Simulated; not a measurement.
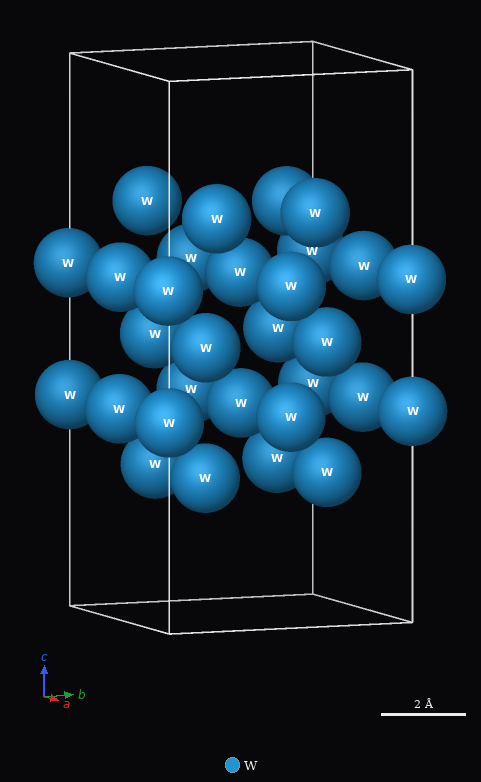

*The input geometry (spheres-only view of the cell of the calculation, with the vacuum cut short, seen slightly off an axis). An atom can appear more than once, as a periodic image.*

# Run report: W, single-point calculation (part 1 of 2)

System: W (slab, 20 atoms in the cell).
Method: DFT PBE+D3(BJ), scalar-relativistic, plane waves, PAW, no spin polarisation.

The structure derives from an entry of the Crystallography Open Database. It belongs to a series of runs on one base structure; here: the slab at its places in the relaxed adsorbed structure. Figures and captions count atoms from 1; the log counts them from 0 in places.

Output
```
Engine: dft, aarch64-unknown-linux-gnu
Pseudopotentials: kind: paw
Pseudopotential: W, paw, valence charge 14, recommended cutoff 420 eV (normal), W.paw
Functional definition: PBE
  parameter kappa = 0.804
  parameter beta = 0.06672455060314922
  exchange = pbe_x(kappa = kappa, mu = beta*pi^2/3)
  correlation = pbe_c(beta = beta)
Crystal: 20 atoms, lattice volume = 970.965 Å³
Basis set: ecut = 420 eV, 19021 PW (Γ), exchange–correlation on 90×90×360 points (8 copies of the dense FFT grid, shifted against one another)
Bands: 168, of which v1, the nominal top of the filled ones, is band 140 counted from 1 (139 counted from 0)
Symmetry: 1 space group operations
Space group: P1 (ITA 1), of the structure as read, at distance tolerance 9.9e-5 Å
k-points: 5 of 9 (time reversal used)
Non-local potential: W, projectors of the file, l = 0: 3, l = 1: 2, l = 2: 2, l = 3: 1
PAW form: soft (Blöchl's): semilocal exchange-correlation on the pseudo side does not see the compensation charge
PAW one-centre angular grid: W, 590 points (default); XC on 64 Gauss nodes
Initial density: superposition of atomic densities (neutral atoms: chi_scale 0, normalization atom), corrected by the library's trained network
Initial wavefunctions: pseudopotential atomic-orbital guess
Functional: x = pbe(κ = 0.804, μ = 0.2195149727645171), c = pbe(β = 0.06672455060314922)
SCF iter   1: F=—  HF=-207685.272905 eV  |F-HF|=—  |Δ(HF+E_count)|=         —  Δρ=5.69e-3  dr2=1.27e0  ethr=1.77e-3  p=-0.012 e·Å  D=-2.29e-3 V/Å  ΔV_dip=0.06 eV  dr2_dipole=7.08e-3  V_vac-E_F(+/−)=4.37/4.31 eV  ⟨swp⟩=10.8  Hψ=4509  notcnv=0
efield: sawtooth ramp at fractional position 0.9401 (placed from the atoms, in the widest stretch of the axis that holds none; the zero of the levels goes with the place), width 0.0400; the density the first Hamiltonian is built on has a dipole p = -0.012 e·Å; the dipole correction subtracts the counter field D = -2.29e-3 V/Å, which shifts the + side's vacuum level by +0.06 eV against the − side's; the planar-averaged density in the ramp window peaks in size at 6.4e-6 e/Å³
preconditioner: auto → LDOS  [metal: Δε(μ)=0.007 eV  Ē_g=4.282 eV  σ=0.100 eV  W_gap=0.04  n_scr=156 (ndim 8)  ℏωp=13.1 eV  f_vac=0.580  D(μ)=24.57/eV (n_scr^D=156)  β→1.0]
SCF iter   2: F=—  HF=-207685.209901 eV  |F-HF|=—  |Δ(HF+E_count)|=   6.30e-2  Δρ=3.56e-3  dr2=3.12e-1  ethr=4.53e-4  p=-0.039 e·Å  D=-7.30e-3 V/Å  ΔV_dip=0.18 eV  dr2_dipole=6.73e-3  V_vac-E_F(+/−)=4.32/4.15 eV  ⟨swp⟩=2.4  Hψ=1330  notcnv=0  defer=89
SCF iter   3: F=—  HF=-207685.176184 eV  |F-HF|=—  |Δ(HF+E_count)|=   3.37e-2  Δρ=1.13e-3  dr2=5.38e-2  ethr=1.12e-4  p=-0.032 e·Å  D=-5.99e-3 V/Å  ΔV_dip=0.15 eV  dr2_dipole=3.81e-6  V_vac-E_F(+/−)=4.33/4.18 eV  ⟨swp⟩=2.4  Hψ=1234  notcnv=0  defer=89
SCF iter   4: F=—  HF=-207685.172309 eV  |F-HF|=—  |Δ(HF+E_count)|=   3.88e-3  Δρ=2.79e-4  dr2=2.63e-3  ethr=1.92e-5  p=-0.034 e·Å  D=-6.37e-3 V/Å  ΔV_dip=0.15 eV  dr2_dipole=6.94e-7  V_vac-E_F(+/−)=4.32/4.17 eV  ⟨swp⟩=2.0  Hψ=1051  notcnv=0  defer=89
SCF iter   5: F=—  HF=-207685.172010 eV  |F-HF|=—  |Δ(HF+E_count)|=   2.98e-4  Δρ=1.07e-4  dr2=3.10e-4  ethr=9.39e-7  p=-0.036 e·Å  D=-6.64e-3 V/Å  ΔV_dip=0.16 eV  dr2_dipole=4.29e-6  V_vac-E_F(+/−)=4.32/4.16 eV  ⟨swp⟩=3.0  Hψ=1384  notcnv=0  defer=89
SCF iter   6: F=—  HF=-207685.172036 eV  |F-HF|=—  |Δ(HF+E_count)|=   2.59e-5  Δρ=3.05e-5  dr2=1.18e-5  ethr=1.11e-7  p=-0.036 e·Å  D=-6.68e-3 V/Å  ΔV_dip=0.16 eV  dr2_dipole=2.45e-7  V_vac-E_F(+/−)=4.32/4.16 eV  ⟨swp⟩=2.0  Hψ=1040  notcnv=0  defer=89
SCF iter   7: F=—  HF=-207685.172373 eV  |F-HF|=—  |Δ(HF+E_count)|=   3.36e-4  Δρ=1.23e-5  dr2=3.50e-6  ethr=4.22e-9  p=-0.036 e·Å  D=-6.69e-3 V/Å  ΔV_dip=0.16 eV  dr2_dipole=1.21e-7  V_vac-E_F(+/−)=4.32/4.16 eV  ⟨swp⟩=3.4  Hψ=1593  notcnv=0  defer=72
SCF iter   8: F=—  HF=-207685.172371 eV  |F-HF|=—  |Δ(HF+E_count)|=   1.06e-6  Δρ=4.13e-6  dr2=5.02e-7  ethr=1.25e-9  p=-0.036 e·Å  D=-6.70e-3 V/Å  ΔV_dip=0.16 eV  dr2_dipole=1.54e-8  V_vac-E_F(+/−)=4.32/4.16 eV  ⟨swp⟩=2.0  Hψ=1057  notcnv=0  defer=72
SCF iter   9: F=—  HF=-207685.172372 eV  |F-HF|=—  |Δ(HF+E_count)|=   1.48e-7  Δρ=2.03e-6  dr2=1.66e-7  ethr=3.57e-11  p=-0.036 e·Å  D=-6.70e-3 V/Å  ΔV_dip=0.16 eV  dr2_dipole=1.53e-8  V_vac-E_F(+/−)=4.32/4.16 eV  ⟨swp⟩=17.2  Hψ=4461  notcnv=0
SCF iter  10: F=-207685.172372 eV  HF=-207685.172372 eV  |F-HF|=5.38e-9  |Δ(HF+E_count)|=   5.83e-8  Δρ=8.06e-7  dr2=2.41e-8  ethr=3.57e-11  p=-0.036 e·Å  D=-6.69e-3 V/Å  ΔV_dip=0.16 eV  dr2_dipole=3.19e-9  V_vac-E_F(+/−)=4.32/4.16 eV  ⟨swp⟩=5.2  Hψ=2566  notcnv=0
SCF 1 converged in 10 iterations: F = -207685.172372 eV  dr2 = 2.41e-8
  greatest PAW one-centre occupation: 1.000 electrons in one spin orbital (limit 2), on the W atom at site 0 (counted from 0), in its partial waves of l = 0
```

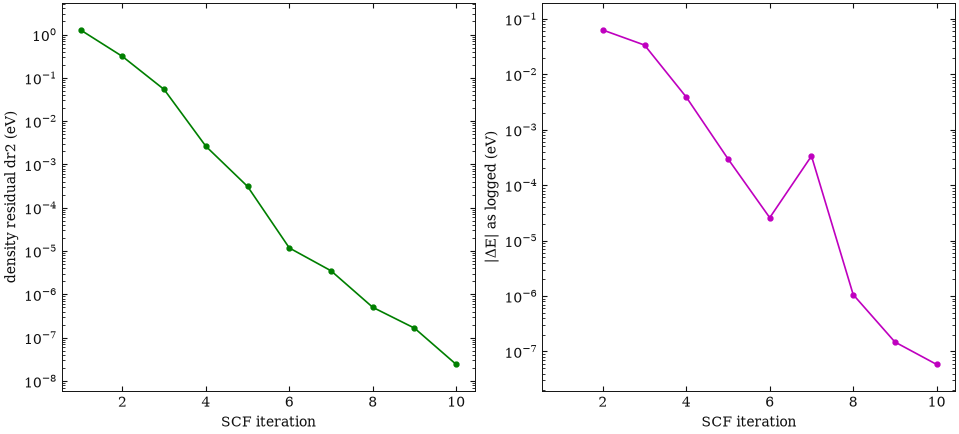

*Convergence of the self-consistent field: density residual dr2 and size of the energy change against the SCF iteration.*

The residual falls at every step.

```
SCF converged after 10 iterations
Free energy (F): -207685.172372 eV
Harris-Foulkes:  -207685.172372 eV  (|F-HF|=5.38e-9)
Internal energy: -207685.046775 eV  (E = F + TS)
E sigma→0 (E₀):  -207685.109573 eV
Entropy (-TS):   -0.125597 eV (-6.280 meV/atom)
Fermi energy:    4.622891 eV
Dipole field:    D = -0.006660 V/Å  (p = -0.035739 e·Å, saw-weighted, corrected)
Work function:   Φ+ = 4.3187 eV   Φ− = 4.1567 eV
Levels:          The Fermi level and band energies are counted from a zero that moves with the ramp; work functions are not
--- Per-component energies (eV) ---
  E_band       = -6600.948067
  E_kinetic    = 8955.757997
  E_local      = -343173.084953  (includes V_loc(G=0)·N_el)
  E_nonlocal   = 30.496742
  E_hartree    = 167411.819422
  E_xc         = -5309.605615
  E_vxc        = -4737.219519  (∫ρ·V_xc dr)
  E_paw        = -171251.478561  (= ΣΔE_a)
  E_vpaw       = -2500.507818  (= ΣTr[D̂ρ^β])
  E_aug_tail   = -0.001189  (compensation charges beyond the density's cutoff)
  E_efield     = 0.000119  (sawtooth field / dipole correction)
  E_vefield    = -0.057808  (∫n·V_field dr)
  E_ewald      = 135660.427861
  E_disp       = -9.378598  (pairwise vdW)
  E_smearing   = -0.125597  (= −TS)
  E_closure    = 0.000000  (closes the sum)
  Σ components = -207685.172372   (vs F -207685.172372, Δ=0.00e0)
--- Forces (eV/Å), atoms counted from 1 ---
  atom   1  W      0.02204936     0.08804218     1.35746326
  atom   2  W      0.00418232     0.01080539     1.38271608
  atom   3  W      0.00950353     0.03031008     1.38259077
  atom   4  W      0.01148390     0.08072724     1.35172689
  atom   5  W      0.01644902    -0.04689890    -1.42751444
  atom   6  W     -0.03462952    -0.04684847    -1.41725559
  atom   7  W     -0.03671796    -0.00782559    -1.43276436
  atom   8  W      0.00340572    -0.07786931    -1.40788663
  atom   9  W     -0.02235103    -0.00269397     0.18562874
  atom  10  W     -0.01878716    -0.14523929     0.21466264
  atom  11  W      0.01709326    -0.00101889     0.22526697
  atom  12  W     -0.00232643    -0.04123900     0.09796435
  atom  13  W      0.28308629     0.35760541     0.30582149
  atom  14  W      0.11489980     0.14852258     0.13298450
  atom  15  W     -0.04205071     0.16801468     0.16672775
  atom  16  W     -0.08475915     0.09330573     0.10386756
  atom  17  W      0.00918682     0.09836085     0.45464626
  atom  18  W     -0.22677018    -0.61364449    -1.48340341
  atom  19  W     -0.11164113     0.50913263    -0.33103625
  atom  20  W      0.08868545    -0.60156415     0.13768176
  max |Σ_I F_I| component: 1.12e-4 eV/Å
--- Band table (eV; the first three rows and the last of 5) ---
  k-point 0: bands = ["-69.4601", "-69.4315", "-69.4159", "-69.4022", "-69.3986", "-69.3512", "-69.3381", "-69.3216", "-69.3165", "-69.3094", "-69.2935", "-69.2454", "-69.2321", "-69.2209", "-69.2127", "-69.2122", "-69.2059", "-69.2025", "-69.1869", "-69.1688", "-34.3745", "-34.3150", "-34.2789", "-34.2479", "-34.2148", "-34.2033", "-34.0782", "-34.0572", "-34.0138", "-33.9591", "-33.9423", "-33.9301", "-33.9044", "-33.8844", "-33.8762", "-33.8340", "-33.7839", "-33.7643", "-33.7398", "-33.7124",
      "-33.7078", "-33.6902", "-33.6790", "-33.6551", "-33.6334", "-33.6186", "-33.6036", "-33.5572", "-33.5559", "-33.5396", "-33.5299", "-33.5277", "-33.4386", "-33.4252", "-33.4116", "-33.3934", "-33.3906", "-33.3856", "-33.3676", "-33.3669", "-33.3621", "-33.3551", "-33.3124", "-33.3013", "-33.2823", "-33.2482", "-33.2224", "-33.1847", "-33.1467", "-33.1453", "-33.1355", "-33.1210", "-33.1080", "-33.1003", "-33.0875", "-33.0509", "-33.0213", "-33.0139", "-32.9998", "-32.9744",
      "-4.2469", "-2.3697", "-1.3139", "-1.2544", "-1.1945", "-1.1770", "-0.9783", "-0.8057", "-0.7974", "-0.7023", "-0.5819", "-0.5376", "-0.2069", "0.3176", "0.3636", "0.3713", "0.3747", "0.4308", "0.4495", "0.6132", "1.0911", "1.0984", "1.1504", "1.5000", "1.5097", "1.5342", "1.5519", "1.5824", "1.7351", "1.9595", "1.9707", "2.0451", "2.1939", "2.2332", "2.2516", "2.3204", "2.3315", "2.8446", "2.9032", "2.9769",
      "3.1497", "3.2818", "3.4265", "3.4483", "3.4780", "3.4978", "3.5235", "3.5923", "3.6114", "3.7946", "3.8708", "3.8960", "4.1862", "4.2556", "4.3047", "4.3122", "4.3722", "4.3897", "4.4550", "4.5874", "4.6899", "4.7729", "4.7977", "4.8198", "5.2470", "5.4854", "5.6939", "5.7377", "5.9116", "5.9576", "5.9886", "6.0047", "6.0926", "6.1234", "6.2232", "6.2421", "6.2540", "6.3053", "6.4596", "6.5061",
      "6.6501", "6.7019", "6.7961", "6.8139", "7.0719", "7.2127", "7.2328", "7.2639"]
```

Cost: the PBE+D3(BJ) single point behind this (20 atoms in its input) took 36 s of wall time on 4 threads of Arm Neoverse V1, with a peak memory of 2.9 GiB. Command: `dft run input.yaml --threads 4 --pin off --max-ram 10240MiB --backend cpu --events-out ev --progress --plain --runs-dir out`. The host was shared with other jobs. The program was a development build.
